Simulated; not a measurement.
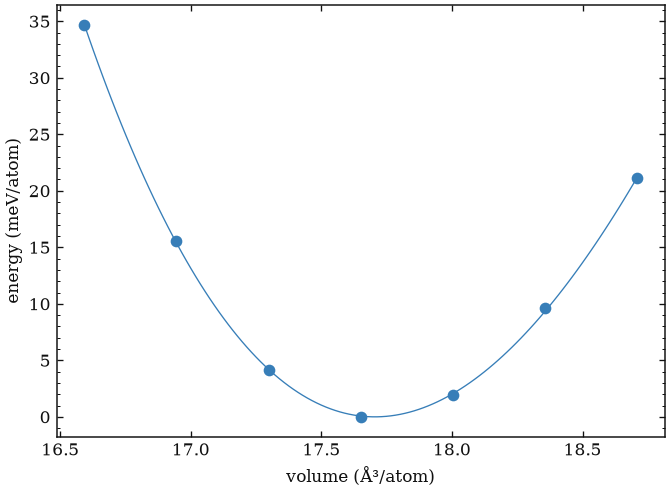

The figure shows the energy against volume for Au, space group Cmcm (No. 63).

Cell as given: a = 2.920 Å, b = 2.920 Å, c = 4.893 Å, α = 90.00°, β = 90.00°, γ = 122.19°; 2 atoms.

Method: plane-wave DFT, no spin polarisation; energies at scaled volumes of the given cell, shape and fractions fixed, counted from the fit's minimum, third-order Birch-Murnaghan fit. Level: PBE0.

k mesh 6×6×4; occupations Fermi–Dirac; smearing width 0.05 eV; potentials built-in PAW; wave cutoff 420 eV; density cutoff 1680 eV.

Give the values behind the plot as a table.

```json
{"volume (Å³/atom)": "16.59", "energy (meV/atom)": "34.68"}
{"volume (Å³/atom)": "16.94", "energy (meV/atom)": "15.57"}
{"volume (Å³/atom)": "17.30", "energy (meV/atom)": "4.18"}
{"volume (Å³/atom)": "17.65", "energy (meV/atom)": "-0.03"}
{"volume (Å³/atom)": "18.00", "energy (meV/atom)": "1.92"}
{"volume (Å³/atom)": "18.36", "energy (meV/atom)": "9.62"}
{"volume (Å³/atom)": "18.71", "energy (meV/atom)": "21.09"}
```

Limits of the calculation: coarse k mesh; spin-orbit coupling left out, heavy elements; the atomic fractions, and in a volume scan the shape, are frozen while scaling, which makes layered, chain and framework solids too stiff.

A run of the PBE0 equation of state behind this (2 atoms in its input) took 6.9 min on 2 threads of Intel Xeon at 2.5 GHz (Skylake/Cascade Lake). The host was shared with other jobs. The program was a development build.
